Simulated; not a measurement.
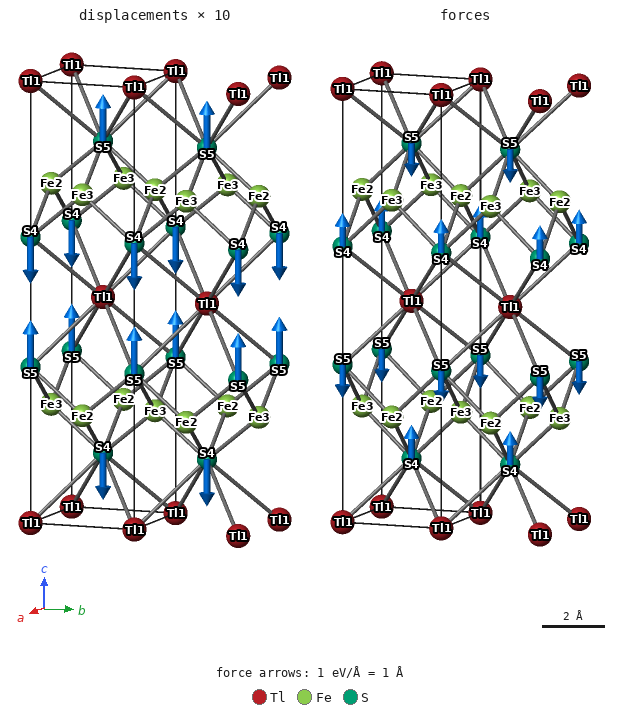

Left: solid TlFe₂S₂ (set up in I4/mmm) in its unrelaxed database cell, with blue arrows for the displacements applied to it (without the part that the change of the cell carries along). Right: the displaced structure with the computed forces. Besides, the cell is strained by −2.0 % along c and −5.0 % across it (volume −11.4 %). Style: ball-and-stick. Shown: the conventional cell (2 times the calculation's cell), repeated 1 × 2 × 1 with one cell outlined, slightly off an axis. Lengths and directions refer to the drawn axes.

Theory: DFT PBEsol, scalar-relativistic, plane waves, PAW. Set-up: plane-wave cutoff 420 eV; k-point mesh 14 × 14 × 14; occupations gaussian; smearing width 0.1 eV; collinear spin.

> How do the forces relate to the distortion?

The S atoms are displaced by 0.16 Å relative to the cell: S4 0.16 Å along −c. No relaxation follows. It costs 21.5 meV per atom. Pressure: −4.7 GPa before, 1.3 GPa after. The principal stresses (compression positive) are −3.3 GPa along c and 3.5 GPa across it. The largest forces, 1.1 eV/Å, act on S4 and S5; on S4 it points along +c. The forces point straight back along the displacements (cosine −1.00). The absolute magnetisation per cell goes from 5.81 to 5.83 μB (net moment 5.69 and 5.71 μB). Near-neighbour distances before and after: S–Tl 3.340 → 3.117 Å, Fe–S 2.348 → 2.364 Å. The space group stays I4/mmm (No. 139).

Run times: of two timed runs behind this (PBEsol single point; inputs of 5 atoms), the shorter took 1.8 min of wall time and the longer 2.1 min, on one thread (processor not recorded). Launch command: `dft run input.yaml --threads 1 --pin off --max-ram 2560MiB --backend cpu --events-out ev --progress --plain --runs-dir out`. The program was a development build.
